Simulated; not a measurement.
# LiPd: properties at the relaxed cell

This session takes LiPd and sets out to see whether it has a gap, which orbitals make up the states near it and how charge is shared, compare with the cell as listed and measure the bulk modulus from energies at several volumes.

Method: DFT PBE, scalar-relativistic, plane waves, PAW.

1 further run of the same task is left out (set aside as unsound or not needed).

## 1. Starting point

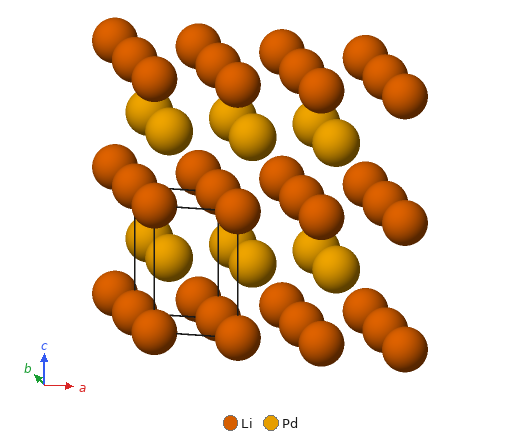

Start, viewed slightly off an axis; lithium orange, palladium amber. 3×2×2 cells are drawn. Atoms on the faces are drawn again on the opposite ones.

As a file:

```
CELL_PARAMETERS angstrom
2.79823 0.00000 0.00000
-1.39912 2.42334 0.00000
0.00000 0.00000 4.16215
ATOMIC_POSITIONS crystal
Li 0.00000 0.00000 0.00000
Pd 0.33333 0.66667 0.50000
```

This cell was relaxed beforehand with the same method: volume 14.11 Å³/atom, gap on the mesh none (metal).

## 2. Static run: bands, density of states and charges

File input.yaml:

```yaml
crystal:
  lattice:
    - [2.7982320992, 0.0, 0.0]
    - [-1.3991160496, 2.4233400836, 0.0]
    - [0.0, 0.0, 4.1621478722]
  atoms:
    - { symbol: Li, position: [0.0, 0.0, 0.0] }
    - { symbol: Pd, position: [0.3333333333, 0.6666666667, 0.5] }
basis:
  ecutwfc: 420
kpoints:
  mp_grid: { grid: [18, 18, 10] }
  band_path:
    path:
      - [[0.0, 0.0, 0.0], [0.5, 0.0, 0.0], [0.33333333, 0.33333333, 0.0], [0.0, 0.0, 0.0], [0.0, 0.0, 0.5], [0.5, 0.0, 0.5], [0.33333333, 0.33333333, 0.5], [0.0, 0.0, 0.5]]
      - [[0.5, 0.0, 0.5], [0.5, 0.0, 0.0]]
      - [[0.33333333, 0.33333333, 0.5], [0.33333333, 0.33333333, 0.0]]
    npoints: 14
hamiltonian:
  xc: pbe
scf:
  occupations: { method: gaussian, width: 0.1 }
  n_extra_bands: 6
output:
  forces: true
  stress: true
  eigenvalues: true
  populations: true
  dos: { projected: true, de: 0.02, nscf_kmesh: { grid: [27, 27, 15] } }
  bader: true
```

Run with:

```console
$ dft run input.yaml --threads 1 --pin off --max-ram 2560MiB --backend cpu --events-out ev --progress --plain --runs-dir out
```

Standard output:

```text
Warning: RAYON_NUM_THREADS=1 ignored (pool sized by the plan → 1); use --threads N
scf.n_extra_bands = 6 over 11 filled bands (N_el = 21.0): the run solves 17 bands
Engine: dft, aarch64-unknown-linux-gnu
Pseudopotentials: kind: paw
Pseudopotential: Li, paw, valence charge 3, recommended cutoff 420 eV (normal), Li.paw
Pseudopotential: Pd, paw, valence charge 18, recommended cutoff 420 eV (normal), Pd.paw
Functional definition: PBE
  parameter kappa = 0.804
  parameter beta = 0.06672455060314922
  exchange = pbe_x(kappa = kappa, mu = beta*pi^2/3)
  correlation = pbe_c(beta = beta)
Crystal: 2 atoms, lattice volume = 28.224 Å³
Basis set: ecut = 420 eV, 577 PW (Γ), exchange–correlation on 40×40×60 points (8 copies of the dense FFT grid, shifted against one another)
Bands: 17, of which v1, the nominal top of the filled ones, is band 11 counted from 1 (10 counted from 0)
Symmetry: 12 space group operations
Space group: P-6m2 (ITA 187), of the structure as read, at distance tolerance 3.0e-5 Å
k-points: 222 of 3240 (time reversal used)
Non-local potential: Li, projectors of the file, l = 0: 3, l = 1: 2, l = 2: 1
Non-local potential: Pd, projectors of the file, l = 0: 2, l = 1: 2, l = 2: 2, l = 3: 1
PAW form: soft (Blöchl's): semilocal exchange-correlation on the pseudo side does not see the compensation charge
PAW one-centre angular grid: Li, 110 points (default); XC on 64 Gauss nodes
PAW one-centre angular grid: Pd, 590 points (default); XC on 64 Gauss nodes
Initial density: superposition of atomic densities (neutral atoms: chi_scale 0, normalization atom), corrected by the library's trained network
Initial wavefunctions: pseudopotential atomic-orbital guess
Functional: x = pbe(κ = 0.804, μ = 0.2195149727645171), c = pbe(β = 0.06672455060314922)
SCF iter   1: F=—  HF=-7178.416022 eV  |F-HF|=—  |Δ(HF+E_count)|=         —  Δρ=2.52e-3  dr2=1.62e-3  ethr=1.77e-3  ⟨swp⟩=5.1  Hψ=19565  notcnv=0  defer=126
preconditioner: auto → none  [metal: Δε(μ)=0.017 eV  Ē_g=12.459 eV  σ=0.100 eV  W_gap=0.10  n_scr=8 (ndim 8)  ℏωp=23.2 eV  f_vac=0.000  D(μ)=0.90/eV (n_scr^D=2)  sad-step TF]
SCF iter   2: F=—  HF=-7178.416011 eV  |F-HF|=—  |Δ(HF+E_count)|=   1.10e-5  Δρ=1.45e-3  dr2=6.39e-4  ethr=7.73e-6  ⟨swp⟩=1.0  Hψ=5589  notcnv=0  defer=127
SCF iter   3: F=—  HF=-7178.416010 eV  |F-HF|=—  |Δ(HF+E_count)|=   7.68e-7  Δρ=3.52e-4  dr2=4.68e-5  ethr=3.04e-6  ⟨swp⟩=1.0  Hψ=3400  notcnv=0  defer=127
SCF iter   4: F=—  HF=-7178.416014 eV  |F-HF|=—  |Δ(HF+E_count)|=   3.68e-6  Δρ=7.97e-5  dr2=6.97e-7  ethr=2.23e-7  ⟨swp⟩=1.9  Hψ=4283  notcnv=0  defer=127
iter 5 did not close the SCF: its close was put off for the readings that it lacked (scf_convergence_deferred on its scf_iter line)
SCF iter   5: F=-7178.416014 eV  HF=-7178.416014 eV  |F-HF|=1.07e-8  |Δ(HF+E_count)|=   4.38e-7  Δρ=1.28e-5  dr2=1.56e-8  ethr=3.32e-9  ⟨swp⟩=2.7  Hψ=5680  notcnv=0  defer=127
SCF iter   6: F=-7178.416014 eV  HF=-7178.416014 eV  |F-HF|=5.28e-10  |Δ(HF+E_count)|=   5.27e-9  Δρ=2.41e-6  dr2=1.04e-9  ethr=7.42e-11  ⟨swp⟩=5.4  Hψ=13898  notcnv=0
SCF 1 converged in 6 iterations: F = -7178.416014 eV  dr2 = 1.04e-9
NSCF: frozen V_eff on 129 k-points
NSCF: frozen V_eff on 600 k-points
SCF converged after 6 iterations
Free energy (F): -7178.416014 eV
Harris-Foulkes:  -7178.416014 eV  (|F-HF|=5.28e-10)
Internal energy: -7178.411478 eV  (E = F + TS)
E sigma→0 (E₀):  -7178.413746 eV
Entropy (-TS):   -0.004536 eV (-2.268 meV/atom)
Fermi energy:    11.421035 eV
--- Per-component energies (eV) ---
  E_band       = -344.871483
  E_kinetic    = 537.736628
  E_local      = -2746.959143  (includes V_loc(G=0)·N_el)
  E_nonlocal   = 183.608442
  E_hartree    = 1124.935104
  E_xc         = -179.903398
  E_vxc        = -226.046263  (∫ρ·V_xc dr)
  E_paw        = -3771.686490  (= ΣΔE_a)
  E_vpaw       = -343.083262  (= ΣTr[D̂ρ^β])
  E_aug_tail   = 0.000201  (compensation charges beyond the density's cutoff)
  E_ewald      = -2326.142821
  E_smearing   = -0.004536  (= −TS)
  E_closure    = 0.000000  (closes the sum)
  Σ components = -7178.416014   (vs F -7178.416014, Δ=0.00e0)
--- Forces (eV/Å), atoms counted from 1 ---
  atom   1  Li     0.00000000    -0.00000000     0.00000000
  atom   2  Pd    -0.00000000     0.00000000     0.00000000
  max |Σ_I F_I| component: 3.24e-17 eV/Å
--- Stress (GPa, compression-positive) ---
       -0.001615       0.000000       0.000000
        0.000000      -0.001615       0.000000
        0.000000       0.000000       0.021992
  P = ⅓ Tr σ = 0.0063 GPa (0.063 kbar)
--- Band table (eV; the first three rows and the last of 222) ---
  k-point 0: bands = ["-72.5572", "-38.2763", "-38.1580", "-38.1580", "-34.1762", "5.6786", "7.6965", "8.9856", "8.9856", "10.3912", "10.3912", "12.7756", "19.0099", "27.5635", "27.5635", "28.6185", "31.1341"]
  k-point 1: bands = ["-72.5572", "-38.2767", "-38.1580", "-38.1580", "-34.1758", "5.7204", "7.7356", "8.9870", "8.9870", "10.3863", "10.3863", "12.4613", "19.4424", "27.5761", "27.5761", "28.5699", "31.1616"]
  k-point 2: bands = ["-72.5572", "-38.2777", "-38.1580", "-38.1580", "-34.1747", "5.8305", "7.8654", "8.9905", "8.9905", "10.3734", "10.3734", "11.7134", "20.5421", "27.5920", "27.5920", "28.4393", "31.3249"]
  k-point 221: bands = ["-72.5245", "-38.3433", "-38.3422", "-38.2387", "-34.1377", "8.2752", "8.6138", "8.6890", "8.9082", "9.8633", "14.4316", "16.9281", "17.4509", "18.4883", "18.7248", "22.8715", "29.1656"]
--- Löwdin populations: 2 sites ---
  site symbol       q [e]
     0     Li      2.9340
     1     Pd     17.5876
  spilling = 0.022780 (of n_electrons = 21.000000)
--- Bader charges: 2 sites ---
  site symbol  charge [e]  shift [e]
     0     Li      0.8316     0.0009
     1     Pd     -0.8316     0.0009
  estimated error of the sums over rays = 7.9e-5 e
```

Wall time 38 s (1 thread of an Arm CPU, shared host); peak memory 0.41 GiB.

Per atom:

```
atom  Löwdin electrons  Bader charge (e)  Bader volume (Å³)
 Li1              2.93             +0.83                3.5
 Pd2             17.59             -0.83               24.7
```

The Löwdin counts miss 0.48 of the 21 electrons, which the atomic orbitals do not span, so they are no charges.

bands.tsv at the labelled points (eV, zero at the Fermi level; the bands nearest the Fermi level):

```
point  band 7  band 8  band 9  band 10  band 11  band 12  band 13  band 14
    Γ   -3.73   -2.44   -2.44    -1.03    -1.03     1.35     7.59    16.14
    M   -3.55   -2.73   -1.48    -0.01     0.83     3.56     7.94     9.76
    K   -2.70   -2.67   -2.65    -2.47     3.21     3.79     6.24    11.13
    Γ   -3.73   -2.44   -2.44    -1.03    -1.03     1.35     7.59    16.14
    A   -2.48   -2.42   -2.42    -2.03    -1.08    -1.08    13.25    15.13
    L   -3.78   -1.60   -1.58    -0.01     1.48     1.83     6.30     7.66
    H   -2.81   -2.73   -2.51    -1.56     3.01     5.51     6.03     7.07
    A   -2.48   -2.42   -2.42    -2.03    -1.08    -1.08    13.25    15.13
    L   -3.78   -1.60   -1.58    -0.01     1.48     1.83     6.30     7.66
    M   -3.55   -2.73   -1.48    -0.01     0.83     3.56     7.94     9.76
    H   -2.81   -2.73   -2.51    -1.56     3.01     5.51     6.03     7.07
    K   -2.70   -2.67   -2.65    -2.47     3.21     3.79     6.24    11.13
```

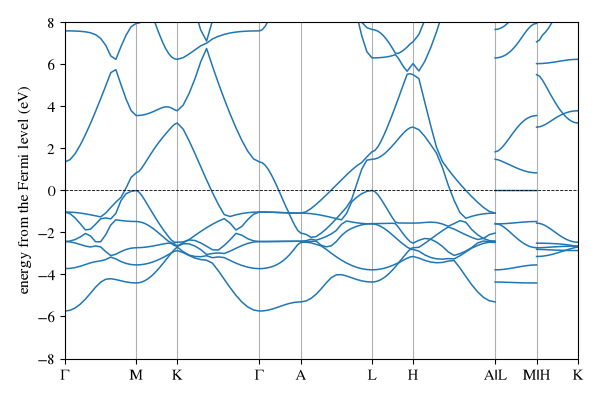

Bands along the path. Deeper bands lie below the window drawn.

States per cell in windows of 1 eV, from dos.tsv and pdos.tsv (zero at the Fermi level):

```csv
from,to,total,Li 2s,Pd 4d
-5,-4,0.91,0.20,0.62
-4,-3,2.87,0.21,2.59
-3,-2,3.20,0.18,2.86
-2,-1,3.11,0.10,2.89
-1,0,0.79,0.11,0.60
0,1,0.57,0.21,0.19
1,2,0.72,0.22,0.10
2,3,0.62,0.09,0.04
3,4,0.51,0.06,0.02
4,5,0.44,0.03,0.01
5,6,0.17,0.00,0.00
```

Below -5 eV lie 10 or so more states.

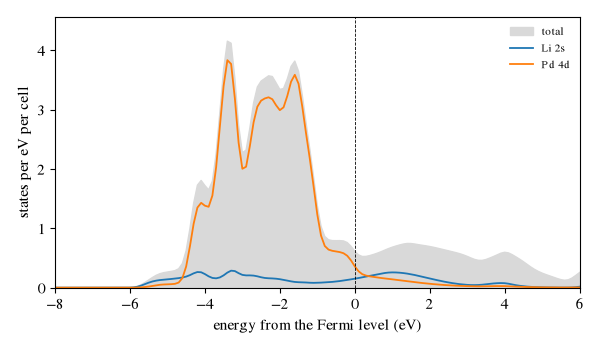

Total and projected density of states, smoothed over about 0.40 eV.

## 3. The cell as listed, for comparison

File input.yaml:

```yaml
crystal:
  lattice:
    - [2.7673, 0.0, 0.0]
    - [-1.38365, 2.3965520999, 0.0]
    - [0.0, 0.0, 4.1306]
  atoms:
    - { symbol: Li, position: [0.0, 0.0, 0.0] }
    - { symbol: Pd, position: [0.3333333333, 0.6666666667, 0.5] }
basis:
  ecutwfc: 420
kpoints:
  mp_grid: { grid: [18, 18, 10] }
hamiltonian:
  xc: pbe
scf:
  occupations: { method: gaussian, width: 0.1 }
output:
  forces: true
  stress: true
  eigenvalues: true
  populations: true
  write_density: true
  write_potential: true
  elf: true
  volumetric_format: npy
```

Run with:

```console
$ dft run input.yaml --threads 1 --pin off --max-ram 2560MiB --backend cpu --events-out ev --progress --plain --runs-dir out
```

Standard output (excerpt; [...] marks lines left out):

```text
Warning: RAYON_NUM_THREADS=1 ignored (pool sized by the plan → 1); use --threads N
[...]
[... 4 set-up lines as earlier in the session ...]
[...]
Crystal: 2 atoms, lattice volume = 27.394 Å³
Basis set: ecut = 420 eV, 553 PW (Γ), exchange–correlation on 40×40×60 points (8 copies of the dense FFT grid, shifted against one another)
Bands: 15, of which v1, the nominal top of the filled ones, is band 11 counted from 1 (10 counted from 0)
[... 2 set-up lines as earlier in the session ...]
k-points: 222 of 3240 (time reversal used)
[...]
SCF converged after 6 iterations
Free energy (F): -7178.409017 eV
[...]
E sigma→0 (E₀):  -7178.406748 eV
Entropy (-TS):   -0.004539 eV (-2.269 meV/atom)
Fermi energy:    11.916395 eV
[...]
--- Forces (eV/Å), atoms counted from 1 ---
  atom   1  Li    -0.00000000     0.00000000     0.00000000
  atom   2  Pd     0.00000000     0.00000000     0.00000000
[...]
--- Stress (GPa, compression-positive) ---
        3.096493      -0.000000      -0.000000
        0.000000       3.096493      -0.000000
       -0.000000      -0.000000       1.865823
  P = ⅓ Tr σ = 2.6863 GPa (26.863 kbar)
--- Band table (eV; the first three rows and the last of 222) ---
  k-point 0: bands = ["-72.1553", "-37.8716", "-37.7401", "-37.7401", "-33.6780", "6.0093", "8.0351", "9.3645", "9.3645", "10.8554", "10.8554", "13.1947", "19.6478", "28.3708", "28.3708"]
[...]
--- Löwdin populations: 2 sites ---
  site symbol       q [e]
     0     Li      2.9349
     1     Pd     17.5834
  spilling = 0.022939 (of n_electrons = 21.000000)
```

Run time: 10 s. Hardware: 1 thread of an Arm CPU, shared host; peak memory 0.38 GiB.

Per atom:

```
atom  Löwdin electrons
 Li1              2.93
 Pd2             17.58
```

The Löwdin counts miss 0.48 of the 21 electrons, which the atomic orbitals do not span, so they are no charges.

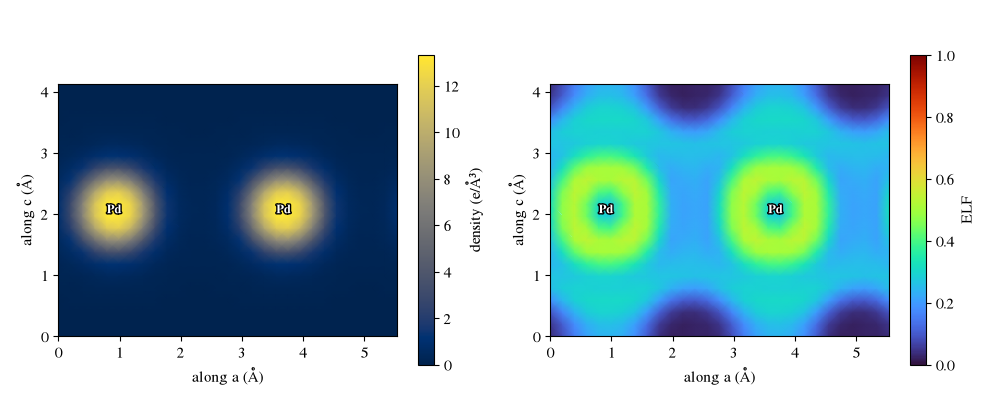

Density (left) and ELF (right) in a lattice plane of the grid's cell (edges 2.77 and 4.13 Å, at 0.667 of the third edge), which holds Pd. Only atoms in the plane are labelled. Both are smooth fields of the valence electrons: close to the nuclei they are not physical.

## 4. Volume × 0.97

File input.yaml:

```yaml
crystal:
  lattice:
    - [2.7699651959, 0.0, 0.0]
    - [-1.384982598, 2.3988602273, 0.0]
    - [0.0, 0.0, 4.1201030999]
  atoms:
    - { symbol: Li, position: [0.0, 0.0, 0.0] }
    - { symbol: Pd, position: [0.3333333333, 0.6666666667, 0.5] }
basis:
  ecutwfc: 420
kpoints:
  mp_grid: { grid: [18, 18, 10] }
hamiltonian:
  xc: pbe
scf:
  occupations: { method: gaussian, width: 0.1 }
output:
  forces: true
  stress: true
  eigenvalues: true
relax:
  adjacent_minimum: "off"
  f_tol: 0.01
  max_steps: 30
  cell: { stress_tol: 0.1, fix: [volume] }
```

Run with:

```console
$ dft run input.yaml --threads 1 --pin off --max-ram 2560MiB --backend cpu --events-out ev --progress --plain --runs-dir out
```

Standard output (excerpt; [...] marks lines left out):

```text
Warning: RAYON_NUM_THREADS=1 ignored (pool sized by the plan → 1); use --threads N
[...]
[... 4 set-up lines as earlier in the session ...]
[...]
Crystal: 2 atoms, lattice volume = 27.377 Å³
Basis set: ecut = 420 eV, 553 PW (Γ), exchange–correlation on 40×40×60 points (8 copies of the dense FFT grid, shifted against one another)
Bands: 15, of which v1, the nominal top of the filled ones, is band 11 counted from 1 (10 counted from 0)
[... 2 set-up lines as earlier in the session ...]
k-points: 222 of 3240 (time reversal used)
[...]
  atom   2  Pd    -0.00000000     0.00000000     0.00000000
[...]
--- Stress (GPa, compression-positive) ---
        2.584390       0.000000       0.000000
        0.000000       2.584390       0.000000
        0.000000       0.000000       2.515247
  P = ⅓ Tr σ = 2.5613 GPa (25.613 kbar)
--- Band table (eV; the first three rows and the last of 222) ---
  k-point 0: bands = ["-72.1481", "-37.8675", "-37.7372", "-37.7372", "-33.6551", "6.0248", "8.0527", "9.3723", "9.3723", "10.8404", "10.8404", "13.2954", "19.7921", "28.2700", "28.2700"]
[...]
--- Relaxed structure (2 steps of the walk, 2 accepted, 1 SCFs on fresh bases) ---
  F+E_penalty+E_count = -7178.40943028 eV   max|allowed force component| = 2.776e-17 eV/Å   (the final SCF, on the basis selected at the relaxed cell)
  cell:  # Å, volume = 27.3771 Å³
    - [2.77534014129184, 2.8923496063259504e-11, 0.0]
    - [-1.3876700706709686, 2.4035150664869644, 0.0]
    - [0.0, 0.0, 4.1041599118836665]
  atoms:
    - { symbol: Li, position: [0.0, -2.7755575615628914e-17, 0.0] }
    - { symbol: Pd, position: [0.3333333333333334, 0.6666666666666667, 0.5] }
```

It took 29 s on 1 thread of an Arm CPU, shared host; peak memory 0.39 GiB.

The steps of the relaxation:

| step | energy from step 1 (eV/cell) | largest force component (eV/Å) | pressure (GPa) | volume (Å³) |
| --- | --- | --- | --- | --- |
| 1 | 0.0000 | 0.0000 | 2.67 | 27.38 |
| 2 | -0.0003 | 0.0000 | 2.56 | 27.38 |
| 3 | -0.0003 | 0.0000 | 2.56 | 27.38 |

Step 1 is the start. Step 3 repeats the geometry before it on a plane-wave basis chosen anew for that cell, so its energy need not be comparable with the rows above.

|  | before | after | change |
| --- | --- | --- | --- |
| a (Å) | 2.770 | 2.775 | +0.2 % |
| b (Å) | 2.770 | 2.775 | +0.2 % |
| c (Å) | 4.120 | 4.104 | -0.4 % |
| volume (Å³/atom) | 13.69 | 13.69 | 0.0 % |
| shortest distance (Å) | 2.608 | 2.604 | -0.2 % |
| space group (0.01 Å) | P-6m2 | P-6m2 | same |

Forces and stress were held to the start's 12 operations: a distortion of lower symmetry was not tested.

## 5. Volume × 1.03

Edit input.yaml of step 4 so:

```diff
@@ -2,5 +2,5 @@
   lattice:
-    - [2.7699651959, 0.0, 0.0]
-    - [-1.384982598, 2.3988602273, 0.0]
-    - [0.0, 0.0, 4.1201030999]
+    - [2.8259391695, 0.0, 0.0]
+    - [-1.4129695847, 2.4473351103, 0.0]
+    - [0.0, 0.0, 4.2033599373]
   atoms:
```

Run with:

```console
$ dft run input.yaml --threads 1 --pin off --max-ram 2560MiB --backend cpu --events-out ev --progress --plain --runs-dir out
```

Standard output (excerpt; [...] marks lines left out):

```text
[...]
relax step   3: F+E_penalty+E_count = -7178.41021631 eV  Δ(F+E_penalty+E_count) = +5.163e-6 eV  max|allowed force component| = 2.776e-17 eV/Å  Δτ_max = 0.0000 Å  P = -2.150 GPa  Ω = 29.071 Å³  fix = [volume]  reactions: volume -2.150 GPa  stress off target by 2.98e-2 GPa on what of the [...]
SCF converged after 7 iterations
Free energy (F): -7178.410216 eV
[...]
E sigma→0 (E₀):  -7178.407915 eV
Entropy (-TS):   -0.004603 eV (-2.302 meV/atom)
Fermi energy:    10.969284 eV
[...]
--- Forces (eV/Å), atoms counted from 1 ---
  atom   1  Li     0.00000000     0.00000000     0.00000000
  atom   2  Pd    -0.00000000    -0.00000000     0.00000000
[...]
--- Stress (GPa, compression-positive) ---
       -2.164793       0.000000       0.000000
       -0.000000      -2.164793       0.000000
        0.000000       0.000000      -2.120034
  P = ⅓ Tr σ = -2.1499 GPa (-21.499 kbar)
--- Band table (eV; the first three rows and the last of 222) ---
  k-point 0: bands = ["-72.9414", "-38.6603", "-38.5526", "-38.5526", "-34.6721", "5.3553", "7.3619", "8.6218", "8.6218", "9.9693", "9.9693", "12.2879", "18.2723", "26.8926", "26.8926"]
[...]
--- Relaxed structure (2 steps of the walk, 2 accepted, 1 SCFs on fresh bases) ---
  F+E_penalty+E_count = -7178.41021631 eV   max|allowed force component| = 2.776e-17 eV/Å   (the final SCF, on the basis selected at the relaxed cell)
  cell:  # Å, volume = 29.0705 Å³
    - [2.8205875562498592, -2.8812803477519804e-11, 0.0]
    - [-1.410293778099977, 2.442700477325054, 0.0]
    - [0.0, 0.0, 4.219325473768764]
  atoms:
    - { symbol: Li, position: [-1.5407439555097887e-33, -2.7755575615628914e-17, 0.0] }
    - { symbol: Pd, position: [0.3333333333333333, 0.6666666666666666, 0.5] }
```

Run time: 30 s. Hardware: 1 thread of an Arm CPU, shared host; peak memory 0.4 GiB.

## 6. Volume × 0.94

Edit input.yaml of step 5 so:

```diff
@@ -2,5 +2,5 @@
   lattice:
-    - [2.8259391695, 0.0, 0.0]
-    - [-1.4129695847, 2.4473351103, 0.0]
-    - [0.0, 0.0, 4.2033599373]
+    - [2.7464282456, 0.0, 0.0]
+    - [-1.3732141228, 2.3784766304, 0.0]
+    - [0.0, 0.0, 4.061405137]
   atoms:
```

Run with:

```console
$ dft run input.yaml --threads 1 --pin off --max-ram 2560MiB --backend cpu --events-out ev --progress --plain --runs-dir out
```

Standard output (excerpt; [...] marks lines left out):

```text
[...]
relax step   3: F+E_penalty+E_count = -7178.38824306 eV  Δ(F+E_penalty+E_count) = -1.760e-6 eV  max|allowed force component| = 1.850e-17 eV/Å  Δτ_max = 0.0000 Å  P = +5.567 GPa  Ω = 26.530 Å³  fix = [volume]  reactions: volume +5.567 GPa  stress off target by 7.13e-2 GPa on what of the [...]
SCF converged after 8 iterations
Free energy (F): -7178.388243 eV
[...]
E sigma→0 (E₀):  -7178.386074 eV
Entropy (-TS):   -0.004339 eV (-2.169 meV/atom)
Fermi energy:    12.412911 eV
[...]
--- Forces (eV/Å), atoms counted from 1 ---
  atom   1  Li     0.00000000    -0.00000000     0.00000000
  atom   2  Pd    -0.00000000     0.00000000     0.00000000
[...]
--- Stress (GPa, compression-positive) ---
        5.602288       0.000000       0.000000
        0.000000       5.602288       0.000000
        0.000000       0.000000       5.495268
  P = ⅓ Tr σ = 5.5666 GPa (55.666 kbar)
--- Band table (eV; the first three rows and the last of 222) ---
  k-point 0: bands = ["-71.7115", "-37.4320", "-37.2881", "-37.2881", "-33.1054", "6.3973", "8.4341", "9.7841", "9.7841", "11.3168", "11.3168", "13.8615", "20.6384", "29.0009", "29.0009"]
[...]
--- Relaxed structure (2 steps of the walk, 2 accepted, 1 SCFs on fresh bases) ---
  F+E_penalty+E_count = -7178.38824306 eV   max|allowed force component| = 1.850e-17 eV/Å   (the final SCF, on the basis selected at the relaxed cell)
  cell:  # Å, volume = 26.5304 Å³
    - [2.7528955302321263, 0.0, 0.0]
    - [-1.3764477651160631, 2.3840774631456534, 0.0]
    - [0.0, 0.0, 4.0423449079252665]
  atoms:
    - { symbol: Li, position: [0.0, -2.7755575615628914e-17, 0.0] }
    - { symbol: Pd, position: [0.3333333333333333, 0.6666666666666666, 0.5] }
```

Wall time 26 s (1 thread of an Arm CPU, shared host); peak memory 0.39 GiB.

(Part 1 of 2 ends here.)

Hardware used for the timed runs behind this: one thread of Intel Xeon Platinum 8488C (Sapphire Rapids), where recorded. Some machines were shared with other jobs. The program was a development build.
